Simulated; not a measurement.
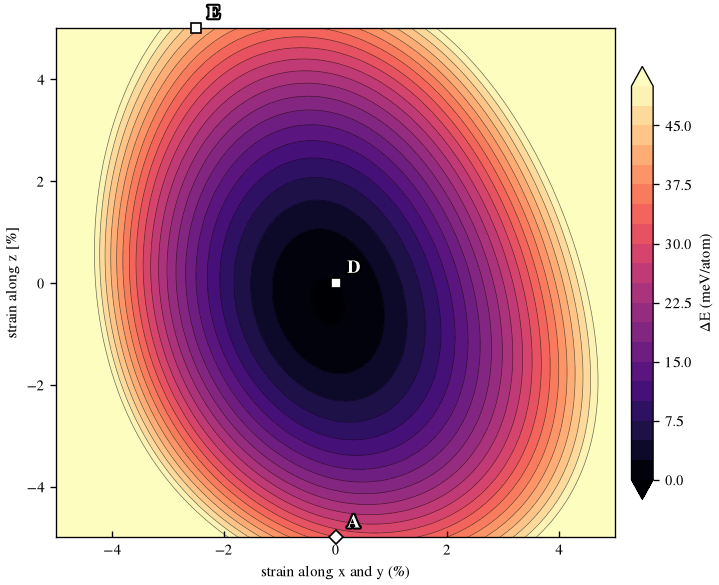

Si (P6/mmm, No. 191; 1 atom in the cell). The cell is strained homogeneously, by one strain along x and y and another along z, with fractional coordinates fixed (x along [1 0 0], z along [0 0 1] of the conventional cell). Coordinates scanned: (1) strain along x and y; (2) strain along z. The grid has 5 × 5 points. Energies are in meV/atom, from the lowest grid point. The reference cell is the one listed in the database, not relaxed at this level. Level of theory: DFT LDA, scalar-relativistic, plane waves, PAW. Settings: cutoff 420 eV, k-mesh 24×24×20 in the order of the run's cell vectors, gaussian smearing 0.15 eV, no spin polarisation.

The picture shows filled contours, one colour for all values above the top of the scale, lettered points. Between grid points the surface is interpolated.

Q: Rank the lettered points by energy, lowest first.

A: D (0 meV/atom), A (33 meV/atom), E (43 meV/atom).
